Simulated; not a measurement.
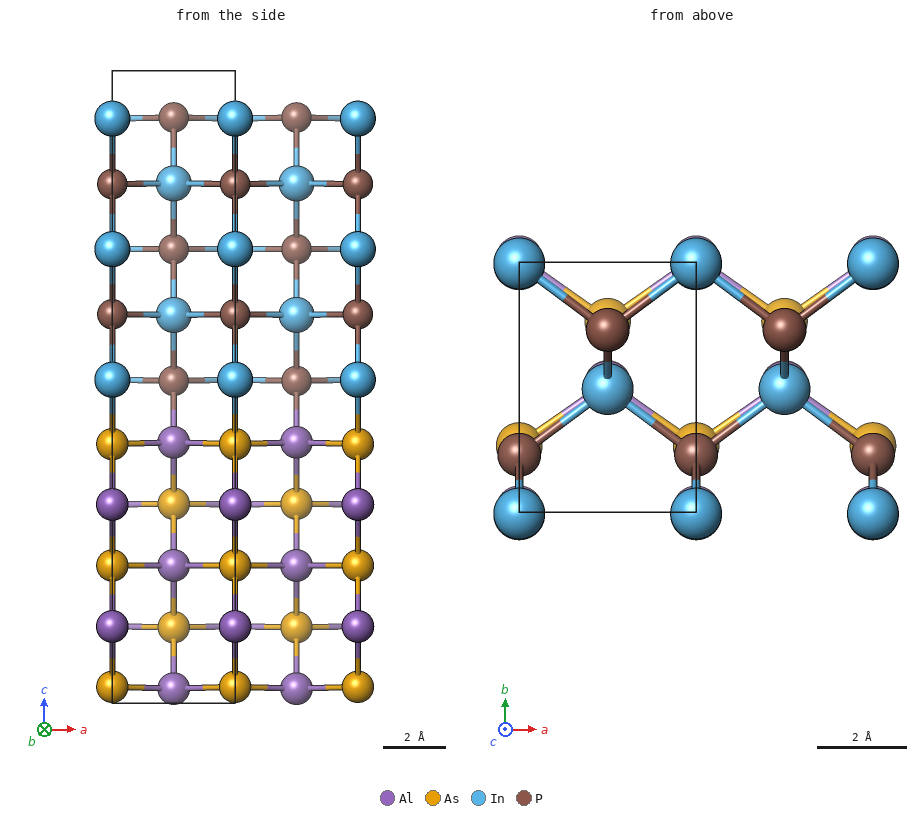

A ball-and-stick picture of a periodic stack of two materials, seen from the side and from above; the box is the simulation cell in a reduced setting, and 2×1 cells are drawn in the plane (a layer on the cell's face shows at both ends).

Q: Which crystals and which planes make up the interface?

A: AlAs (1 1 0) (F-43m, 10 atoms) and InP (1 1 0) (F-43m, 10 atoms).

Q: Give the in-plane cell and the period of the stack.

A: The in-plane vectors are 4.01 and 5.67 Å long, those of AlAs, to which InP is strained; the stack repeats after 20.7 Å.

The atoms and the stacking vector were relaxed with DFT PBEsol, scalar-relativistic, plane waves, PAW, the in-plane cell held. The two parents, named as they started, are listed structures, not always the stable forms, and thin layers can change their stacking on relaxation.

A run of the PBEsol cell relaxation behind this (20 atoms in its input) needed 17 min (wall time) on 2 threads of AMD EPYC 7R32 (Zen 2), with a peak memory of 2.4 GiB. The host was shared with other jobs. The program was a development build.
